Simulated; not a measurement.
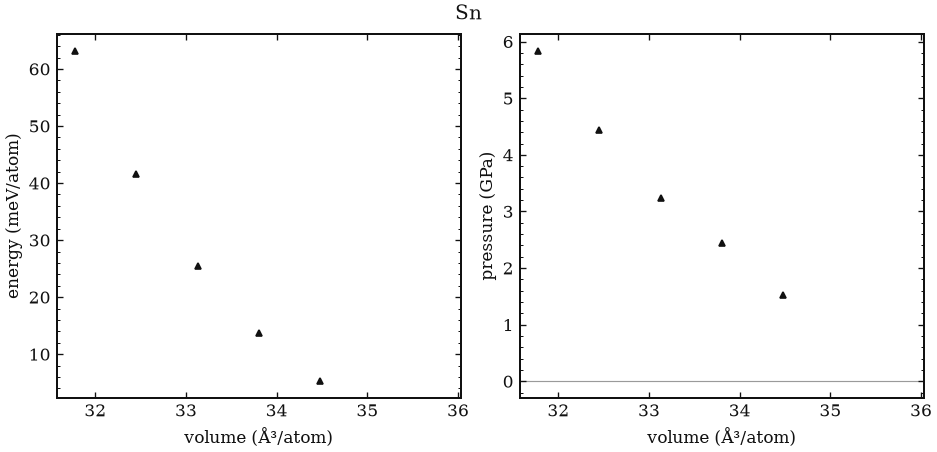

Plotted: energy and pressure against volume for Sn, space group Fd-3m (No. 227).

Starting cell:
```xyz
2
Lattice="0.0000 3.2333 3.2333 3.2333 0.0000 3.2333 3.2333 3.2333 0.0000" Properties=species:S:1:pos:R:3 pbc="T T T"
Sn    4.8500    4.8500    4.8500
Sn    3.2333    3.2333    3.2333
```

Computed with an electronic-structure code: plane-wave DFT, no spin polarisation; energies at scaled volumes of the given cell, shape and fractions fixed, counted from the fit's minimum, third-order Birch-Murnaghan fit. Level: HSE06.

```csv
setting,value
k mesh,4×4×4
occupations,Fermi–Dirac
smearing width,0.05 eV
potentials,built-in PAW
wave cutoff,420 eV
density cutoff,1680 eV
```

The points at volume 35.16 Å³/atom and 35.83 Å³/atom are left out of the plot. What values does the calculation give there?

```json
{"volume (Å³/atom)": "35.16", "energy (meV/atom)": "0.86", "pressure (GPa)": "0.59"}
{"volume (Å³/atom)": "35.83", "energy (meV/atom)": "0.16", "pressure (GPa)": "-0.24"}
```

Limits of the calculation: coarse k mesh; the fit and the printed pressures don't fully agree, or the minimum lies near the end of the range.

The HSE06 equation of state behind this (2 atoms in its input) took 80 s of wall time on 2 threads of AMD EPYC 7R13 (Zen 3). The host was shared, and the program was a development build.
